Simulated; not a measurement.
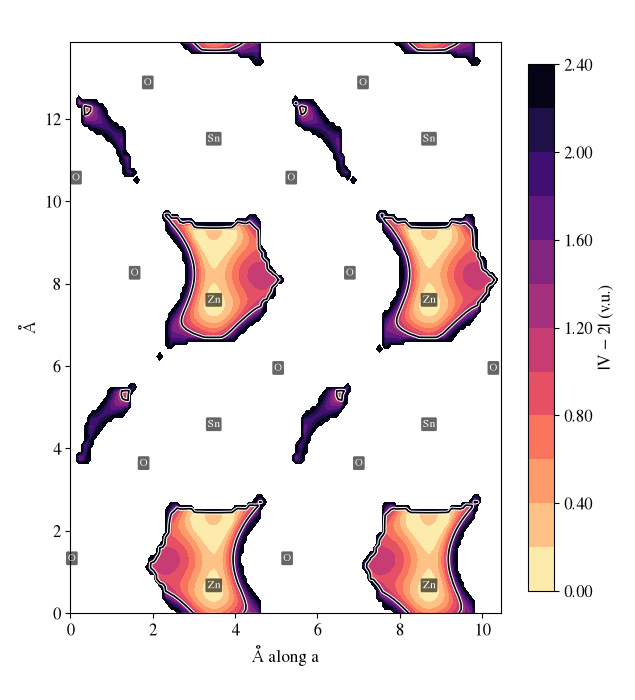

Bond-valence mismatch |V − 2| for Zn2+ in ZnSnO₃ in space group R3c on the section y = 0.333 (parallel to a and c; the dashed line is one cell); the black line is the 1.2 v.u. contour, and values above the scale's top are cut off.

At each point the valence sum V of a Zn2+ ion is computed from the anions within 5 Å (s = exp((R0 − d)/b), R0 fitted to published crystal structures with b = 0.37 Å; R0: Zn2+–O 1.689 Å). Points too close to the other cations are excluded (2.1 Å from Sn). The other Zn2+ ions are ignored. This is an empirical screen for pathways, not an energy calculation.

The cell is taken from the end point of a relaxation with the program, DFT LDA, scalar-relativistic, plane waves, PAW.

```
CELL_PARAMETERS angstrom
5.22562 0.00000 0.00000
-2.61281 4.52552 0.00000
0.00000 0.00000 13.86241
ATOMIC_POSITIONS crystal
Zn 0.66667 0.33333 0.04874
Zn 0.00000 0.00000 0.21541
Sn 0.66667 0.33333 0.33090
Sn 0.33333 0.66667 0.16423
O 0.29905 0.99250 0.09614
O 0.69345 0.70095 0.09614
O 0.00750 0.30655 0.09614
O 0.34083 0.36762 0.26281
O 0.63238 0.97321 0.26281
O 0.02679 0.65917 0.26281
Zn 0.33333 0.66667 0.38207
Zn 0.66667 0.33333 0.54874
Sn 0.33333 0.66667 0.66423
Sn 0.00000 0.00000 0.49757
O 0.96571 0.32583 0.42948
O 0.36012 0.03429 0.42948
O 0.67417 0.63988 0.42948
O 0.00750 0.70095 0.59614
O 0.29905 0.30655 0.59614
O 0.69345 0.99250 0.59614
Zn 0.00000 0.00000 0.71541
Zn 0.33333 0.66667 0.88207
Sn 0.00000 0.00000 0.99757
Sn 0.66667 0.33333 0.83090
O 0.63238 0.65917 0.76281
O 0.02679 0.36762 0.76281
O 0.34083 0.97321 0.76281
O 0.67417 0.03429 0.92948
O 0.96571 0.63988 0.92948
O 0.36012 0.32583 0.92948
```

In the whole crystal, how are the regions below 1.2 v.u. connected (counting the regions that come within 0.6 Å of a Zn site)?

The regions form a three-dimensional network.

At which mismatch do paths open?

From a mismatch of about 1.05 v.u. the regions form a three-dimensional network. These are grid estimates, good to about 0.1 v.u.

What is the valence sum at the Zn sites themselves?

2.07 v.u., against the formal 2.

Run time: the LDA cell relaxation behind this (10 atoms in its input) took 60 s of wall time on 2 threads of Arm Neoverse V1, with a peak memory of 0.46 GiB. The command was `dft run input.yaml --threads 2 --pin off --max-ram 5120MiB --backend cpu --events-out ev --progress --plain --runs-dir out`. The host was shared, so the time is rough. The program was a development build.
